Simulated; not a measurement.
## LuAl$_{3}$ in space group Pm-3m: the states at the Fermi level

Input file:

```yaml
crystal:
  lattice:
    - [4.16854226, 0.0, 0.0]
    - [0.0, 4.16854226, 0.0]
    - [0.0, 0.0, 4.16854226]
  atoms:
    - { symbol: Lu, position: [0.0, 0.0, 0.0] }
    - { symbol: Al, position: [0.0, 0.5, 0.5] }
    - { symbol: Al, position: [0.5, 0.5, 0.0] }
    - { symbol: Al, position: [0.5, 0.0, 0.5] }
basis:
  ecutwfc: 420
kpoints:
  mp_grid: { grid: [10, 10, 10] }
hamiltonian:
  xc: lda
scf:
  occupations: { method: gaussian, width: 0.05 }
output:
  forces: true
  eigenvalues: true
  eigenstates:
    nscf_kmesh: { grid: [28, 28, 28] }
    top_band: c12
    de_dk: true
    localisation: true
  stress: true
checkpoint:
  write: ck
  compress: false
  write_wavefunctions: false
  write_every: 100000
magnetization:
  noncollinear: true
  spin_orbit: true
```

Run with:

```sh
dft run input.yaml --threads 1 --pin off --max-ram 3072MiB --backend cpu --events-out ev --progress --plain --runs-dir out
```

Level of theory: DFT LDA, spin-orbit coupling, plane waves, PAW; levels and slopes on a dense k mesh at the converged density. Non-magnetic. With an inversion centre and no moment every band is doubly degenerate; a pair is shown and named once. The levels come from a k mesh of 28×28×28 points. Unrelaxed database geometry (residual pressure −4 GPa). The cell comes from a database of computed structures, not from a measurement.

## 1. The sheets

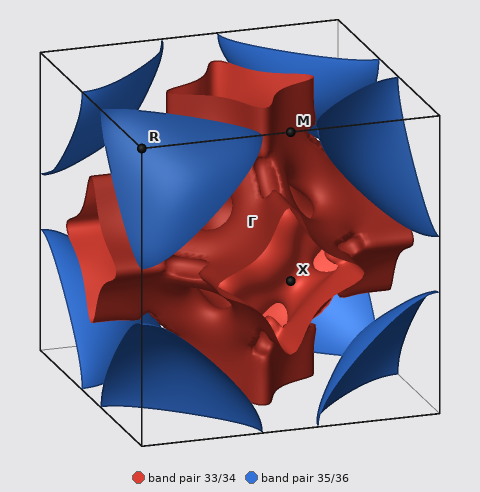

Fermi surface of this crystal. Each colour is one band. The brighter face of a sheet looks towards empty states.

Q: What does each sheet look like, and where are the electron and hole pockets?

A: Two doubly degenerate bands cross the Fermi level; this is a three-dimensional metal.

Band pair 33/34: an open hole network that joins neighbouring zones in all directions (20 % of the zone).
Band pair 35/36: one electron pocket centred at R (20 % of the zone).
A pocket cut by a face of the zone is counted once with the part on the opposite face.

Q: What does the calculation give for N(E_F) and the Drude plasma frequency?

A: The density of states at the Fermi level is 1.5 states/eV per primitive cell. The intraband plasma frequency is 5.9 eV in all directions.

## 2. Cuts and bands

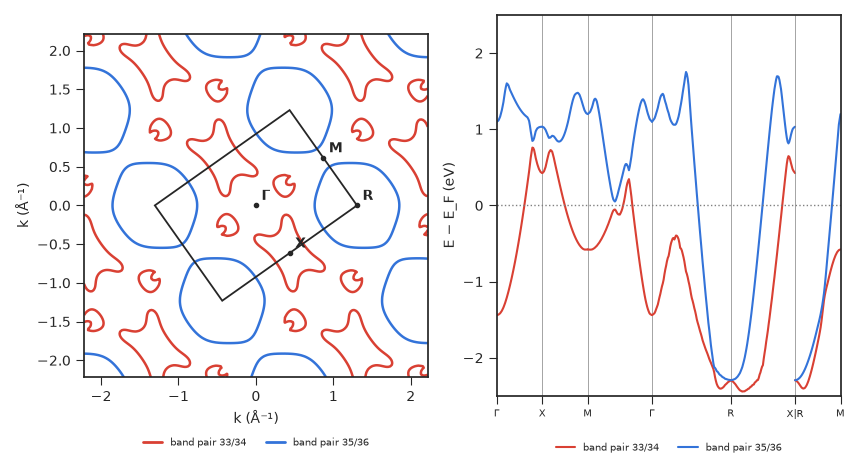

This crystal: cut through the Fermi surface in the plane through Γ, R and M, and the bands that cross the Fermi level.

Q: Give each band's level at the labelled points, in eV from the Fermi level.

A:
```json
{"band": "band pair 33/34", "Γ": "−1.44", "R": "−2.30", "M": "−0.58", "X": "+0.42"}
{"band": "band pair 35/36", "Γ": "+1.10", "R": "−2.30", "M": "+1.20", "X": "+1.03"}
```

Negative values are filled states.

## 3. Weight on the atoms

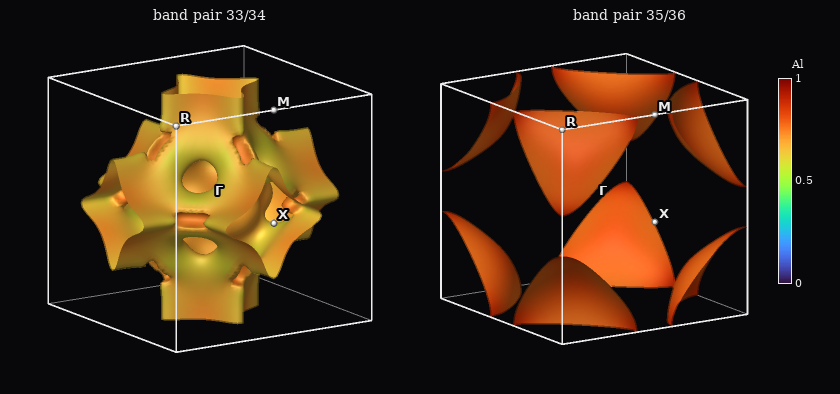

Fermi surface of this crystal, coloured by the weight of the states on Al (Voronoi cells).

Q: How much Al character do the sheets have, and what else?

A: Band pair 33/34: Al (67 %) and Lu (33 %). Band pair 35/36: Al (79 %) and Lu (21 %).

## 4. Speeds

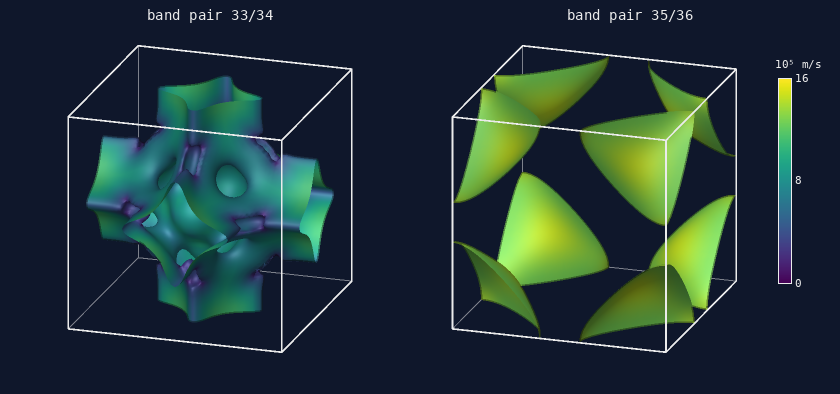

Fermi surface of this crystal, coloured by the Fermi speed.

Q: How fast are the electrons on each sheet?

A: Band pair 33/34: 3.2 to 11 × 10⁵ m/s over most of the sheet, 6.3 × 10⁵ m/s on average over states. Band pair 35/36: 13 to 14 × 10⁵ m/s over most of the sheet, 13 × 10⁵ m/s on average over states.

Q: Which of these bands adds most to the density of states at the Fermi level?

A: Band pair 33/34, with 1.2 of 1.5 states/eV per cell.

Necks and pockets thinner than about two mesh steps aren't resolved, so separate pockets may in truth be joined.

Cost: 9.4 min on 1 thread of Arm Neoverse V2, on a shared host, peak memory 1.9 GiB.
